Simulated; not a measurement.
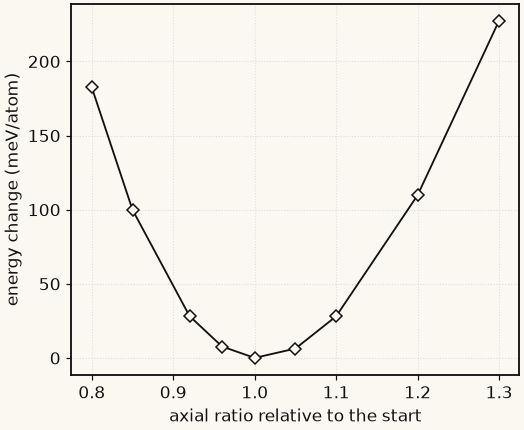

The picture above shows the energy change against relative axial ratio.

Computed with an electronic-structure code: deformation of a crystal at fixed volume, lengths along the axis scaled against those across it, fractional coordinates fixed, by plane-wave density functional theory with PAW datasets, free energies less that of the undisturbed cell, pressure positive in compression; scalar-relativistic. Level: r2SCAN, no spin polarisation.

For which of these solids was it computed?
A. HgBr, I4/mmm (No. 139), 30.2 Å³/atom, path tetragonal
B. CsAu, Pm-3m (No. 221), 38.6 Å³/atom, path trigonal
C. CaGaSiH, P3m1 (No. 156), 17.3 Å³/atom, path axial

C, CaGaSiH: energy change from 0 meV/atom to 227 meV/atom. The others give: CsAu, energy change from 0 meV/atom to 2743 meV/atom; HgBr, energy change from −15 meV/atom to 852 meV/atom.

For CaGaSiH, limits of the calculation: gap closes along the scan on a mesh chosen for the insulator; reference crystal is not relaxed; the atomic fractions, and in a volume scan the shape, are frozen while scaling, which makes layered, chain and framework solids too stiff.

For CsAu, limits of the calculation: gap closes along the scan on a mesh chosen for the insulator; reference crystal is not relaxed.

For HgBr, limits of the calculation: gap closes along the scan on a mesh chosen for the insulator; reference crystal is not relaxed; the atomic fractions, and in a volume scan the shape, are frozen while scaling, which makes layered, chain and framework solids too stiff.

Time and hardware: 29 of the runs behind this (r2SCAN single point; inputs of 2 to 4 atoms) needed 7.7 to 77 s of wall time each (median 42 s), on one thread of Arm Neoverse V1. Launch command: `dft run input.yaml --threads 1 --pin off --max-ram 2560MiB --backend cpu --events-out ev --progress --plain --runs-dir out`. The hosts were shared with other jobs. The program was a development build.
